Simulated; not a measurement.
# Phonon calculation, with input and output: Hg

- system: Hg (2 atoms in the cell)
- method: DFT, LDA, all-electron LAPW, scalar-relativistic; harmonic phonons by finite displacements, no spin polarisation

The structure derives from a Materials Project entry. Figures and captions count atoms from 1; the log counts them from 0 in places.

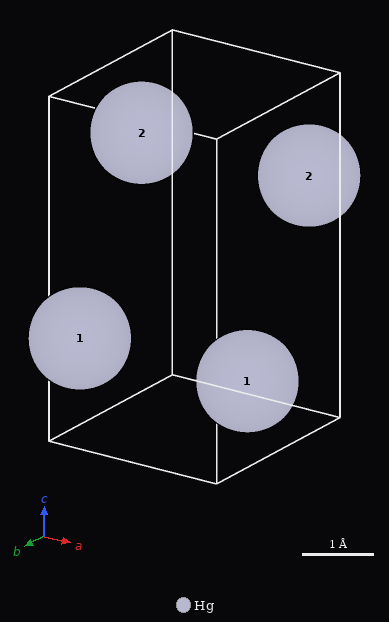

The structure (spheres-only view of the reduced cell, seen at an oblique angle; atoms are numbered from 1 in the order of the input).

**Input file**
```yaml
crystal:
  lattice:
    - [2.78860492078, 0.0, -0.70255851208]
    - [0.0, 5.27192036708, 0.0]
    - [-2.0112039918, 0.0, 3.66599115349]
  atoms:
    - { symbol: Hg, position: [0.749859266764, 0.25, 0.74996865872] }
    - { symbol: Hg, position: [0.250140733236, 0.75, 0.25003134128] }
kpoints:
  mp_grid: { grid: [12, 6, 10] }
scf:
  occupations: { method: fermi_dirac, width: 0.1 }
hamiltonian:
  xc: lda
  pseudopotentials: { kind: all_electron, lapw: { basis_error: 0.0005 } }
phonons:
  supercell: [1, 1, 1]
```

Run as:
```bash
dft run input.yaml --threads 1 --pin off --max-ram 3072MiB --backend cpu --events-out ev --progress --plain --runs-dir out
```

**Output**
```
LAPW: plane waves up to 8.702 Å⁻¹, error target 5.0e-4 eV per atom; small_component_spin mean_spin; Hg in spheres of 1.395 Å, 44 of its electrons in bands, Dirac shells [] (how accurate: hamiltonian.pseudopotentials.lapw.basis_error, Limitations)
Engine: dft, x86_64-unknown-linux-gnu
Pseudopotentials: kind: all_electron
Pseudopotential: Hg, LAPW, valence charge 44, lapw/all_electron/scalar/gaussian/Hg, Koelling and Harmon's equation, gaussian nucleus
Functional definition: SPW92
  exchange = slater_x
  correlation = pw_c
Crystal: 2 atoms, lattice volume = 46.446 Å³
Basis set: ecut = 288.4896295609269 eV, 517 PW (Γ), FFT grids on a1, a2, a1+a3, exchange–correlation at level 2
Bands: 53, of which v1, the nominal top of the filled ones, is band 44 counted from 1 (43 counted from 0)
Symmetry: 4 space group operations
k-points: 248 of 720
Non-local potential: Hg, projectors of the file, none
Initial density: superposition of atomic densities (chi_scale 0.1, normalization cell)
Initial wavefunctions: plane waves of lowest kinetic energy (no species holds an atomic orbital)
Functional: x = slater, c = lda
iter 1 solved again at ethr=1.06e-4 eV; its pass at ethr=1.00e-1 eV (dr2=9.36e-2 eV) is discarded
SCF iter   1: F=—  HF=-1067078.194942 eV  |F-HF|=—  |Δ(HF+E_count)|=         —  Δρ=1.46e-2  dr2=9.38e-2  ethr=1.06e-4  ⟨swp⟩=3.0  Hψ=81999  notcnv=0
preconditioner: auto → LDOS  [metal: Δε(μ)=0.006 eV  Ē_g=15.707 eV  σ=0.100 eV  W_gap=0.02  n_scr=20 (ndim 8)  ℏωp=26.7 eV  f_vac=0.225  D(μ)=0.61/eV (n_scr^D=2)  β→1.0]
iter 2 solved again at ethr=3.94e-6 eV; its pass at ethr=1.06e-4 eV (dr2=3.46e-3 eV) is discarded
SCF iter   2: F=—  HF=-1067078.188424 eV  |F-HF|=—  |Δ(HF+E_count)|=   6.52e-3  Δρ=3.01e-3  dr2=3.46e-3  ethr=3.94e-6  ⟨swp⟩=2.0  Hψ=67157  notcnv=0
SCF iter   3: F=—  HF=-1067078.062601 eV  |F-HF|=—  |Δ(HF+E_count)|=   1.26e-1  Δρ=2.07e-3  dr2=1.98e-3  ethr=3.93e-6  ⟨swp⟩=3.0  Hψ=40831  notcnv=0
SCF iter   4: F=—  HF=-1067078.057158 eV  |F-HF|=—  |Δ(HF+E_count)|=   5.44e-3  Δρ=5.89e-4  dr2=1.69e-4  ethr=2.25e-6  ⟨swp⟩=2.0  Hψ=37773  notcnv=0
SCF iter   5: F=—  HF=-1067078.057017 eV  |F-HF|=—  |Δ(HF+E_count)|=   1.41e-4  Δρ=1.18e-4  dr2=7.67e-6  ethr=1.92e-7  ⟨swp⟩=2.0  Hψ=37772  notcnv=0
SCF iter   6: F=—  HF=-1067078.057020 eV  |F-HF|=—  |Δ(HF+E_count)|=   2.39e-6  Δρ=1.11e-5  dr2=6.10e-8  ethr=8.72e-9  ⟨swp⟩=2.0  Hψ=37781  notcnv=0
SCF iter   7: F=-1067078.057020 eV  HF=-1067078.057020 eV  |F-HF|=4.66e-10  |Δ(HF+E_count)|=   3.05e-8  Δρ=9.99e-7  dr2=3.09e-10  ethr=6.94e-11  ⟨swp⟩=2.9  Hψ=38181  notcnv=0
SCF 1 converged in 7 iterations: F = -1067078.057020 eV  dr2 = 3.09e-10
Symmetry: 2 space group operations
k-points: 248 of 720 (time reversal used)
Initial density: handed on by an earlier stage of this run
Initial wavefunctions: plane waves of lowest kinetic energy (no species holds an atomic orbital; no wavefunctions were taken with the density)
iter 1 solved again at ethr=2.16e-9 eV; its pass at ethr=1.00e-1 eV (dr2=1.90e-6 eV) is discarded
SCF iter   1: F=—  HF=-1067078.057007 eV  |F-HF|=—  |Δ(HF+E_count)|=         —  Δρ=6.32e-5  dr2=1.24e-6  ethr=2.16e-9  ⟨swp⟩=7.2  Hψ=112635  notcnv=0
preconditioner: auto → LDOS  [metal: Δε(μ)=0.012 eV  Ē_g=16.055 eV  σ=0.100 eV  W_gap=0.03  n_scr=20 (ndim 8)  ℏωp=26.7 eV  f_vac=0.191  D(μ)=0.60/eV (n_scr^D=2)  β→1.0]
SCF iter   2: F=—  HF=-1067078.057008 eV  |F-HF|=—  |Δ(HF+E_count)|=   8.53e-7  Δρ=2.07e-5  dr2=2.19e-7  ethr=1.41e-9  ⟨swp⟩=2.2  Hψ=37842  notcnv=0
iter 3 solved again at ethr=2.07e-11 eV; its pass at ethr=2.48e-10 eV (dr2=1.82e-8 eV) is discarded
SCF iter   3: F=—  HF=-1067078.057008 eV  |F-HF|=—  |Δ(HF+E_count)|=   1.71e-7  Δρ=6.53e-6  dr2=1.83e-8  ethr=2.07e-11  ⟨swp⟩=2.0  Hψ=64632  notcnv=0
SCF iter   4: F=-1067078.057008 eV  HF=-1067078.057008 eV  |F-HF|=0.00e0  |Δ(HF+E_count)|=   4.66e-9  Δρ=1.10e-6  dr2=4.37e-10  ethr=2.07e-11  ⟨swp⟩=2.0  Hψ=37772  notcnv=0
SCF 2 converged in 4 iterations: F = -1067078.057008 eV  dr2 = 4.37e-10
iter 1 solved again at ethr=2.17e-9 eV; its pass at ethr=1.00e-1 eV (dr2=1.91e-6 eV) is discarded
SCF iter   1: F=—  HF=-1067078.057010 eV  |F-HF|=—  |Δ(HF+E_count)|=         —  Δρ=6.32e-5  dr2=1.24e-6  ethr=2.17e-9  ⟨swp⟩=7.2  Hψ=112636  notcnv=0
SCF iter   2: F=—  HF=-1067078.057011 eV  |F-HF|=—  |Δ(HF+E_count)|=   8.53e-7  Δρ=2.07e-5  dr2=2.20e-7  ethr=1.41e-9  ⟨swp⟩=2.2  Hψ=37837  notcnv=0
iter 3 solved again at ethr=2.07e-11 eV; its pass at ethr=2.50e-10 eV (dr2=1.82e-8 eV) is discarded
SCF iter   3: F=—  HF=-1067078.057011 eV  |F-HF|=—  |Δ(HF+E_count)|=   1.75e-7  Δρ=6.54e-6  dr2=1.83e-8  ethr=2.07e-11  ⟨swp⟩=2.0  Hψ=64632  notcnv=0
SCF iter   4: F=-1067078.057011 eV  HF=-1067078.057011 eV  |F-HF|=0.00e0  |Δ(HF+E_count)|=   3.03e-9  Δρ=1.09e-6  dr2=4.33e-10  ethr=2.07e-11  ⟨swp⟩=2.0  Hψ=37772  notcnv=0
SCF 3 converged in 4 iterations: F = -1067078.057011 eV  dr2 = 4.33e-10
Symmetry: 1 space group operations
k-points: 364 of 720 (time reversal used)
iter 1 solved again at ethr=3.40e-8 eV; its pass at ethr=1.00e-1 eV (dr2=2.99e-5 eV) is discarded
SCF iter   1: F=—  HF=-1067078.056925 eV  |F-HF|=—  |Δ(HF+E_count)|=         —  Δρ=1.35e-4  dr2=2.93e-5  ethr=3.40e-8  ⟨swp⟩=5.4  Hψ=150849  notcnv=0
preconditioner: auto → LDOS  [metal: Δε(μ)=0.011 eV  Ē_g=16.055 eV  σ=0.100 eV  W_gap=0.03  n_scr=20 (ndim 8)  ℏωp=26.7 eV  f_vac=0.191  D(μ)=0.60/eV (n_scr^D=2)  β→1.0]
SCF iter   2: F=—  HF=-1067078.056935 eV  |F-HF|=—  |Δ(HF+E_count)|=   1.03e-5  Δρ=1.86e-4  dr2=5.82e-5  ethr=3.33e-8  ⟨swp⟩=3.0  Hψ=57579  notcnv=0
iter 3 solved again at ethr=6.14e-11 eV; its pass at ethr=3.33e-8 eV (dr2=5.41e-8 eV) is discarded
SCF iter   3: F=—  HF=-1067078.056917 eV  |F-HF|=—  |Δ(HF+E_count)|=   1.76e-5  Δρ=7.15e-6  dr2=5.49e-8  ethr=6.14e-11  ⟨swp⟩=3.0  Hψ=96596  notcnv=0
SCF iter   4: F=—  HF=-1067078.056917 eV  |F-HF|=—  |Δ(HF+E_count)|=   2.33e-8  Δρ=3.00e-6  dr2=6.55e-9  ethr=6.14e-11  ⟨swp⟩=2.0  Hψ=55436  notcnv=0
SCF iter   5: F=-1067078.056917 eV  HF=-1067078.056917 eV  |F-HF|=4.66e-10  |Δ(HF+E_count)|=   3.73e-9  Δρ=4.74e-7  dr2=6.84e-11  ethr=1.12e-11 (applied; sched 7.45e-12)  ⟨swp⟩=2.0  Hψ=55433  notcnv=0
SCF 4 converged in 5 iterations: F = -1067078.056917 eV  dr2 = 6.84e-11
iter 1 solved again at ethr=3.40e-8 eV; its pass at ethr=1.00e-1 eV (dr2=2.99e-5 eV) is discarded
SCF iter   1: F=—  HF=-1067078.056926 eV  |F-HF|=—  |Δ(HF+E_count)|=         —  Δρ=1.35e-4  dr2=2.93e-5  ethr=3.40e-8  ⟨swp⟩=5.4  Hψ=150840  notcnv=0
SCF iter   2: F=—  HF=-1067078.056936 eV  |F-HF|=—  |Δ(HF+E_count)|=   1.03e-5  Δρ=1.86e-4  dr2=5.82e-5  ethr=3.33e-8  ⟨swp⟩=3.0  Hψ=57583  notcnv=0
iter 3 solved again at ethr=6.14e-11 eV; its pass at ethr=3.33e-8 eV (dr2=5.41e-8 eV) is discarded
SCF iter   3: F=—  HF=-1067078.056918 eV  |F-HF|=—  |Δ(HF+E_count)|=   1.76e-5  Δρ=7.15e-6  dr2=5.49e-8  ethr=6.14e-11  ⟨swp⟩=3.0  Hψ=96600  notcnv=0
SCF iter   4: F=—  HF=-1067078.056918 eV  |F-HF|=—  |Δ(HF+E_count)|=   2.35e-8  Δρ=3.00e-6  dr2=6.56e-9  ethr=6.14e-11  ⟨swp⟩=2.0  Hψ=55436  notcnv=0
SCF iter   5: F=-1067078.056918 eV  HF=-1067078.056918 eV  |F-HF|=2.33e-10  |Δ(HF+E_count)|=   3.26e-9  Δρ=4.74e-7  dr2=6.85e-11  ethr=1.12e-11 (applied; sched 7.45e-12)  ⟨swp⟩=2.0  Hψ=55433  notcnv=0
SCF 5 converged in 5 iterations: F = -1067078.056918 eV  dr2 = 6.85e-11
SCF converged after 7 iterations
Free energy (F): -1067078.057020 eV
Harris-Foulkes:  -1067078.057020 eV  (|F-HF|=4.66e-10)
Internal energy: -1067078.037884 eV  (E = F + TS)
E sigma→0 (E₀):  -1067078.047452 eV
Entropy (-TS):   -0.019136 eV (-9.568 meV/atom)
Fermi energy:    18.008469 eV
--- Per-component energies (eV) ---
  E_band       = -9295.499823
  E_kinetic    = 1220454.752266
  E_xc         = -19684.728188
  E_electrostatic = -2267848.061961  (all electrons and nuclei)
  E_smearing   = -0.019136  (= −TS)
  E_closure    = 0.000000  (closes the sum)
  E_atoms      = -1067076.071118  (free atoms, spherical and without spin; not in F)
  Σ components = -1067078.057020   (vs F -1067078.057020, Δ=0.00e0)
  Basis errors (estimates in eV, not in F): energy 1.5e-4 per atom: plane waves 1.5e-4 (8.4e-5 summed), levels above the bands 2.3e-47, relativity 7.4e-9, radial functions 2.6e-6, core shells 2.0e-8; eigenvalues (radial functions only) 2.3e-6; not estimated: angular momenta, meshes, grids; target (lapw.basis_error) 5.0e-4; muffin-tin radii Hg 1.395 Å
--- Forces (eV/Å), atoms counted from 1 ---
  atom   1  Hg     0.00014190     0.00000000     0.00006236
  atom   2  Hg    -0.00014190     0.00000000    -0.00006236
  max |Σ_I F_I| component: 2.71e-20 eV/Å
--- Band table (eV; the first three rows and the last of 248) ---
  k-point 0: bands = ["-326.9271", "-326.9271", "-326.9269", "-326.9269", "-326.9254", "-326.9254", "-326.9207", "-326.9207", "-326.9200", "-326.9200", "-97.0762", "-97.0742", "-75.1220", "-75.1219", "-75.1219", "-75.1218", "-75.1190", "-75.1190", "-75.1177", "-75.1177", "-75.1172", "-75.1171", "-75.1152", "-75.1152", "-75.1151", "-75.1151", "-45.4076", "-45.3661", "-45.3508", "-45.3505", "-45.3491", "-45.3437", "8.6220", "9.5366", "9.6833", "9.8673", "10.7872", "10.8383", "11.4305", "12.0173", "12.1911", "12.1989", "12.3427", "16.1573", "16.3018", "26.1652", "28.3954", "31.0716", "31.6267", "31.7276", "31.7671", "32.9289", "33.6009"]
  k-point 1: bands = ["-326.9271", "-326.9271", "-326.9269", "-326.9269", "-326.9254", "-326.9254", "-326.9207", "-326.9207", "-326.9200", "-326.9200", "-97.0761", "-97.0742", "-75.1220", "-75.1219", "-75.1219", "-75.1218", "-75.1190", "-75.1190", "-75.1177", "-75.1177", "-75.1172", "-75.1171", "-75.1152", "-75.1152", "-75.1151", "-75.1151", "-45.4059", "-45.3692", "-45.3547", "-45.3516", "-45.3487", "-45.3436", "8.8098", "9.5800", "9.8405", "9.8770", "10.7393", "10.9349", "11.4543", "11.9704", "12.0952", "12.1322", "12.1857", "16.3172", "16.5821", "24.7902", "28.6738", "30.0337", "30.4123", "31.7757", "33.1269", "33.3164", "33.8314"]
  k-point 2: bands = ["-326.9271", "-326.9271", "-326.9269", "-326.9269", "-326.9254", "-326.9254", "-326.9207", "-326.9207", "-326.9200", "-326.9200", "-97.0757", "-97.0741", "-75.1220", "-75.1219", "-75.1218", "-75.1218", "-75.1190", "-75.1190", "-75.1177", "-75.1177", "-75.1172", "-75.1171", "-75.1152", "-75.1152", "-75.1151", "-75.1151", "-45.4011", "-45.3773", "-45.3650", "-45.3550", "-45.3477", "-45.3434", "9.2768", "9.7531", "9.8979", "10.2595", "10.6206", "11.2488", "11.5216", "11.5811", "11.8509", "11.9810", "12.1458", "16.3936", "17.6291", "22.3829", "27.3309", "28.5355", "29.4752", "32.6311", "33.7125", "33.7607", "35.1938"]
  k-point 247: bands = ["-326.9271", "-326.9271", "-326.9269", "-326.9269", "-326.9254", "-326.9254", "-326.9207", "-326.9207", "-326.9200", "-326.9200", "-97.0726", "-97.0726", "-75.1219", "-75.1219", "-75.1219", "-75.1219", "-75.1193", "-75.1193", "-75.1176", "-75.1176", "-75.1170", "-75.1170", "-75.1152", "-75.1152", "-75.1151", "-75.1151", "-45.4287", "-45.4287", "-45.3725", "-45.3725", "-45.3522", "-45.3522", "10.3574", "10.3574", "10.4563", "10.4563", "11.1935", "11.1935", "11.4040", "11.4040", "11.6356", "11.6356", "16.1247", "16.1247", "17.7696", "17.7696", "28.7462", "28.7462", "30.2745", "30.2745", "32.4816", "32.4816", "33.2372"]
--- Phonons: 4 displaced members + reference (amplitude 0.01 Å, Σ member SCF iterations 18) ---
  symmetry images taken by strict's conditions (phonons.symmetry_images: auto; settled by no image being taken that strict refuses)
  ASR residual: 2.447e-4 → 0.000e0 eV/Å²; symmetrization residual: 4.916e-5 eV/Å²
  largest component of a force at the reference: 1.4e-4 eV/Å
  ASR residual per site (eV/Å²): 2.45e-4 2.45e-4
  Γ frequencies (cm⁻¹): 0.00 0.00 0.00 22.85 36.31 98.91
  density of states and harmonic sums: on the 29×12×20 q-mesh, interpolated from the force constants of a 1×1×1 supercell (no non-analytic term)
  largest difference from the sums on the solved wave vectors: F 9.53e-1 eV, S 1.21e-3 and C_V 2.58e-4 eV/K
  zero-point energy: 0.013277 eV/cell   skipped modes (ω ≤ 0): 3   left out of the sums: 7.18e-5 of the cell's modes: C_V's classical limit lies that fraction below 3 k_B per atom; for a crystal, a wire or a layer, F and S can be off by more, and a phonons.interpolated_qmesh denser along its periods is the remedy for the sampling
```

**Summary**

| quantity | value |
| --- | --- |
| outcome | converged |
| space group (tolerance 0.01 Å) | C2/m (12) |
| electrons in bands | 88 |
| free energy | −1067078.0570 eV |
| Fermi energy | 18.008 eV |
| largest force (length of the vector) | under 0.001 eV/Å |
| hardware | 1 thread of Intel Xeon (Granite Rapids), 96 GiB of memory available, shared host |
| wall time | 8.1 min |
| peak memory | 1.5 GiB |

**Notes**

Spin–orbit coupling is left out, which matters for Hg.
